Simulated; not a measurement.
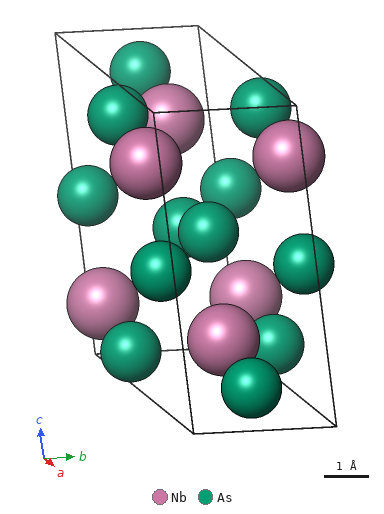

Crystal structure, spheres-only style, seen slightly off an axis. Lines trace the edges of the conventional unit cell.

NbAs2, space group C2/m (No. 12), a = 9.37 Å, b = 3.40 Å, c = 7.80 Å, α = 90.00°, β = 119.42°, γ = 90.00°.

Method used: DFT PBEsol, scalar-relativistic, plane waves, PAW. It ran with plane waves up to 420 eV, k-points about 0.17 Å⁻¹ apart, Gaussian smearing of 0.1 eV, no spin polarisation.

### How large a gap does the method give, if there is one?

No gap: in this calculation bands cross the Fermi level.

### Would the cell expand or shrink if it could?

The computed pressure is -2.4 GPa (stretched: it would shrink). The stress isn't hydrostatic: its largest component is 3.0 GPa in size.

The structure comes from a measured structure from the Crystallography Open Database. Earlier steps of the study may have refined or changed the cell and positions. A calculation with the program used it as input.

Run time: the PBEsol single point behind this (6 atoms in its input) needed 74 s (wall time) on one thread of Arm Neoverse V2, with a peak memory of 1 GiB. The host was shared, and the program was a development build.
